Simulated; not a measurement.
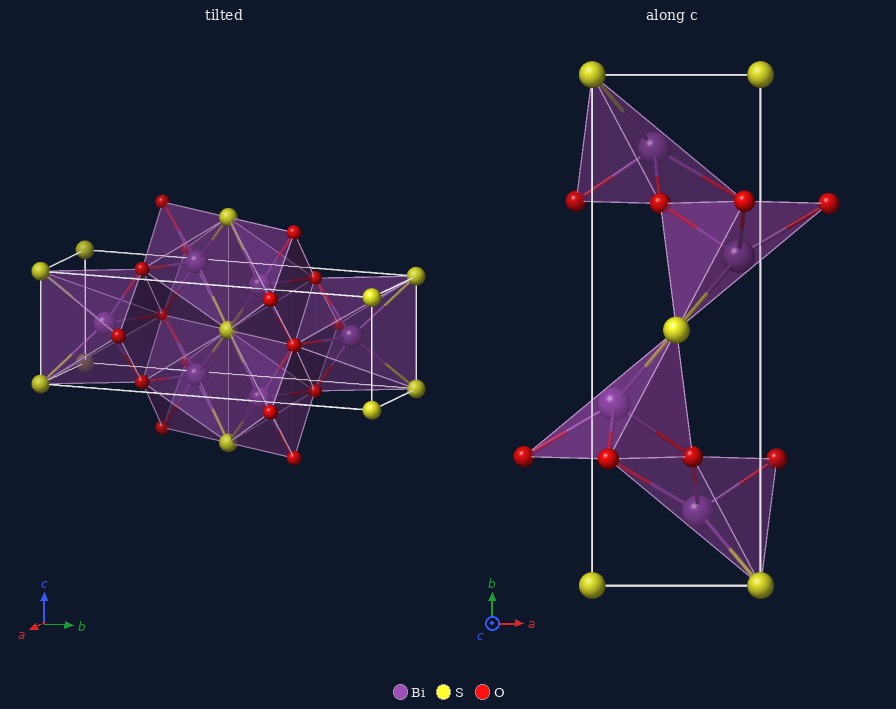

We look at a polyhedral model of the crystal slightly off an axis and along the c axis. The frame is the conventional unit cell; atoms at its boundary are shown with their periodic copies. Some atoms of the next cells are drawn as well.

Bi$_{2}$SO$_{2}$, space group Pnnm (No. 58), a = 3.982 Å, b = 12.082 Å, c = 3.886 Å, α = 90.00°, β = 90.00°, γ = 90.00°. Starting structure: a structure listed in the Materials Project. Earlier steps of the study may have refined or changed the cell and positions. The program was used for an electronic-structure calculation on it.

This one geometry was computed with an electronic-structure code (DFT, plane waves, PAW) at four levels of theory: PBE, r2SCAN, PBE with spin-orbit coupling and LDA.

**Which level gives the highest pressure at this volume, and what does that say about its equilibrium volume?**

Highest: PBE with spin-orbit coupling (0.6 GPa), which points to the largest equilibrium volume. Lowest, with the smallest volume: LDA (-6.8 GPa). Levels within 0.5 GPa of each other can't be told apart.

**How does the band gap change with the level of theory?**

PBE with spin-orbit coupling: a gap of 0.63 eV, indirect; LDA: a gap of 0.78 eV, indirect; PBE: a gap of 0.89 eV, indirect; r2SCAN: a gap of 1.22 eV, indirect.

**Collect the results in a table.**

| level | cutoff (eV) | k-mesh of the run's cell | gap (eV) | pressure (GPa) |
| --- | --- | --- | --- | --- |
| PBE | 420 | 8×4×8 | 0.89 | 0.0 |
| r2SCAN | 500 | 8×4×8 | 1.22 | -3.1 |
| PBE with spin-orbit coupling | 420 | 8×4×8 | 0.63 | 0.6 |
| LDA | 420 | 8×4×8 | 0.78 | -6.8 |

Gaps are taken on the k-mesh, the band path or extra points of each run.

Wall-clock times with 10 atoms in the input: PBE single point, 2.6 min; LDA single point, 2.8 min; r2SCAN single point, 4.4 min; PBE single point with spin-orbit coupling, 9.7 min. They ran on 2 threads of Arm Neoverse V2. Launch command: `dft run input.yaml --threads 2 --pin off --max-ram 5120MiB --backend cpu --events-out ev --progress --plain --runs-dir out`. Each time covers all that its run computed. The hosts were shared, so the times are rough. The program was a development build.
